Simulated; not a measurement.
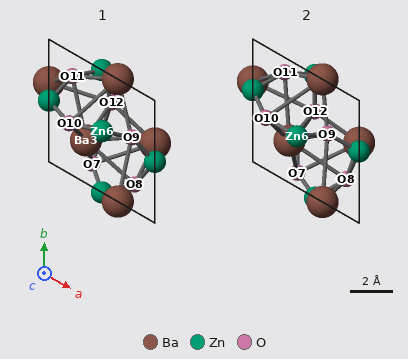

Two geometries of a crystal of BaZnO2 (set up in P3_121) (coarse preliminary run), drawn at one scale. One is the start of a relaxation, the other its converged end. Style: ball-and-stick. Shown: the cell of the calculation, along the c axis.

Theory: DFT PBE, scalar-relativistic, plane waves, PAW. Set-up: plane-wave cutoff 420 eV; k-point mesh 6 × 6 × 4; occupations gaussian; smearing width 0.1 eV; no spin polarisation; cell and atoms relaxed; force threshold 0.05 eV/Å; at most 80 steps.

Q: Which geometry has the lower energy?

A: Structure 2 is the relaxed one. The largest moves relative to the cell, 0.50 Å, are those of Zn atoms. Largest moves by element: Zn 0.50 Å, O 0.48 Å, Ba 0.03 Å. The volume changes by +1.4 %, with a = b 5.927 → 5.937 Å (+0.2 %), c 6.707 → 6.781 Å (+1.1 %). Some distances before and after: Ba–O 2.622 → 3.019 Å, Ba–Zn 2.861 → 3.226 Å, Ba–O 3.067 → 2.706 Å, Ba–O 2.895 → 2.654 Å. Bond angles that change, for instance: O–Zn–O 103.8° → 127.3°, Ba–O–Zn 69.6° → 85.4°, Ba–O–Zn 139.1° → 124.0°. The space group stays P3_121 (No. 152). Over 5 accepted moves (6 points after the start) the energy falls by 217 meV per atom. The largest force component goes from 2 to 0.018 eV/Å. Pressure: 6.90 GPa at the start and 0.03 GPa at the end. At 1 point the geometry stayed and the basis and grid were re-selected for the new cell (energy shift of 0.7 meV per atom at most each time). The run took of the order of 4 core-minutes on a shared host.
